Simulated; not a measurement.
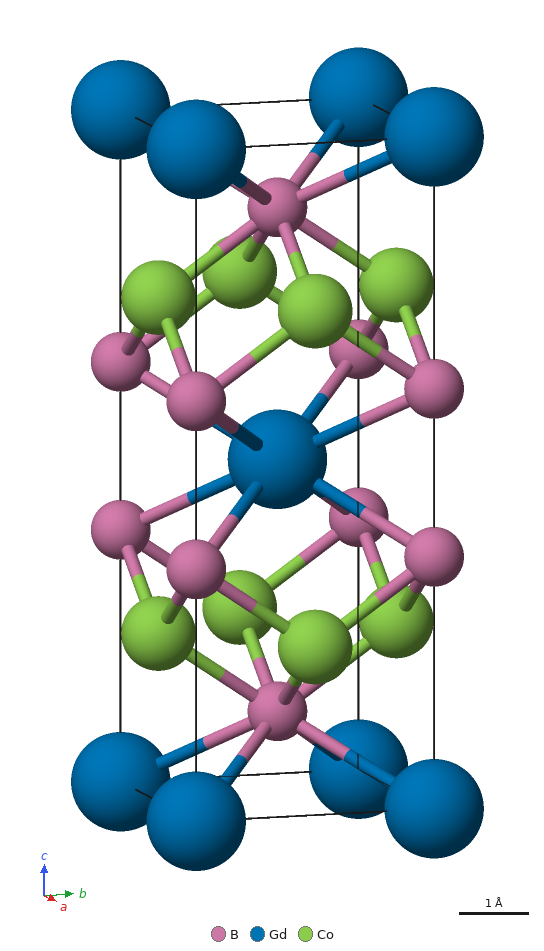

View slightly off an axis, drawn as a ball-and-stick model. Lines trace the edges of the conventional unit cell. Cell: a = 3.66 Å, b = 3.66 Å, c = 10.00 Å, α = 90.00°, β = 90.00°, γ = 90.00°.

The geometry is that of a structure as deposited in the Crystallography Open Database, scaled to 102.9 % of the listed volume, without relaxation. An electronic-structure calculation with the program was run on it.

Q: Give a description of the structure.

A: It has the composition GdCo₂B₂. It is body-centred tetragonal, space group I4/mmm (No. 139). Its structure type: ThCr₂Si₂ type. Content of the cell: 2 Gd, 4 Co, 4 B (Z = 2). The coordination shell of B holds four Co and four Gd (about 2.2 Å to Co, 2.9 Å to Gd). The neighbours of Gd are eight B in a distorted cubic arrangement at about 2.9 Å. The neighbours of Co are four B in a tetrahedral arrangement at about 2.2 Å. Some metal-metal contacts may not be counted. The bonds build a three-dimensional framework.

Theory: DFT, PAW plane waves, r2SCAN. Numerical settings: plane waves up to 500 eV, k-points about 0.34 Å⁻¹ apart, Fermi-Dirac smearing of 0.1 eV, collinear spins.

Q: Which atoms carry magnetic moments in this run, and how do they order?

A: The state reached is ferromagnetic. Sizes: Gd 7.0 μB and Co 0.4 μB; net moment 15.7 μB in the run's cell of 10 atoms.

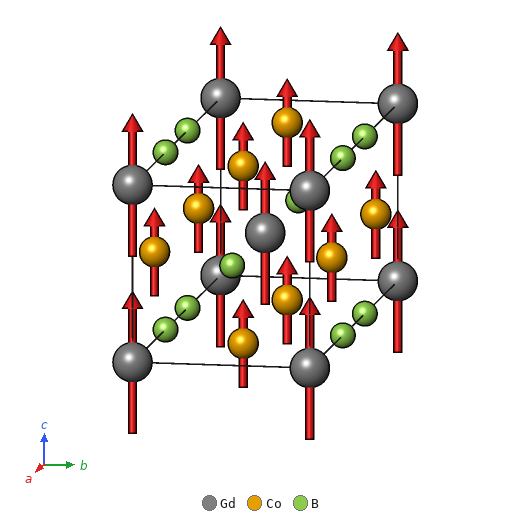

Site moments above 0.25 μB as arrows, small induced ones on non-metal atoms left out (red along the largest or up, blue against, purple across). The run's cell of 10 atoms is drawn, so axes and origin can differ from the first picture.

Q: Metal or not?

A: No gap: in this calculation bands cross the Fermi level.

Q: Give the Bader charge of each element.

A: Gd +1.68 e; Co -0.04 e; B -0.80 e.

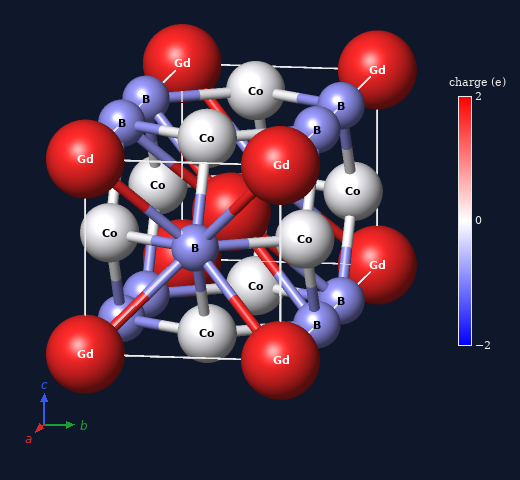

The atoms coloured by those charges. The run's cell of 10 atoms is drawn, so axes and origin can differ from the first picture.

Q: Does the calculation find this structure at rest?

A: No. The largest force is 2.07 eV/Å, on B. The pressure is -23.1 GPa, so the cell would contract.

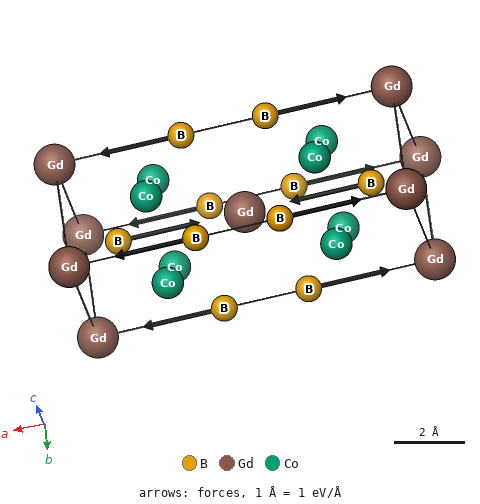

The forces as arrows. The run's cell of 10 atoms is drawn, so axes and origin can differ from the first picture.

The run behind this (10 atoms in its input) took 73 s on 2 threads (processor not recorded). The program was a development build.
